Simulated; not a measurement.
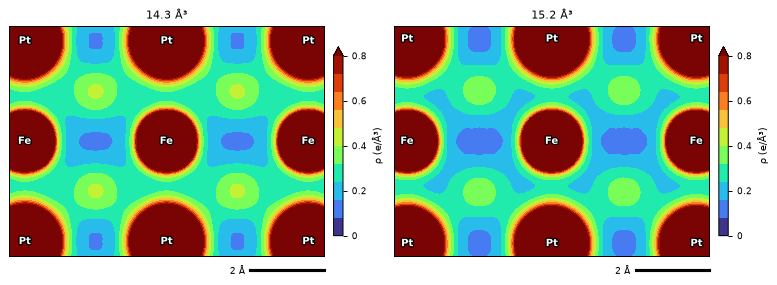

FePt₃. The valence charge density (pseudo) of cells scaled evenly to different volumes (given per atom above each panel), on the (101) plane of each (indices in the axes of the cell below), at one length scale and on one colour scale.

Spin-polarised.

Theory: DFT r2SCAN, scalar-relativistic, plane waves, PAW.

In a PAW calculation such maps are meaningful between the atoms, not at the nuclei.

The largest cell:

```
Fe Pt
1.0
     3.92767    0.00000    0.00000
     0.00000    3.92767    0.00000
     0.00000    0.00000    3.92767
Fe Pt
1 3
Cartesian
  0.0000 0.0000 0.0000
  0.0000 1.9638 1.9638
  1.9638 0.0000 1.9638
  1.9638 1.9638 0.0000
```

| volume (Å³/atom) | Fe–Pt contact in the plane (Å) | ρ at its midpoint (e/Å³) | pressure (GPa) | largest moment (μB) | 
| --- | --- | --- | --- | --- |
| 14.27 | 2.722 | 0.325 | 8.1 | 3.53 | 
| 14.71 | 2.750 | ? | ? | ? | 
| 15.15 | 2.777 | 0.294 | −6.7 | 3.60 | 

What values belong in the row with question marks?

Answer. Over the known rows ln ρ falls by 1.82 per Å of Fe–Pt distance (the line through the two), which gives 0.309 e/Å³ at 2.750 Å; the calculation gives 0.309 e/Å³. For the pressure, a straight line in volume between the neighbouring rows gives 0.7 GPa; the calculation gives 0.0, lower because pressure rises ever faster on compression. For the largest moment, a straight line in volume between the neighbouring rows gives 3.56 μB; the calculation gives 3.57.

Wall time of the runs with 4 atoms in the input: r2SCAN single point (2 runs), 58 to 94 s each; r2SCAN cell relaxation, 6.7 min. They ran on one thread of Intel Xeon 6975P-C (Granite Rapids). Launch command: `dft run input.yaml --threads 1 --pin off --max-ram 2560MiB --backend cpu --events-out ev --progress --plain --runs-dir out`. This isn't a like-for-like benchmark. The hosts were shared, so the times are rough. The program was a development build.
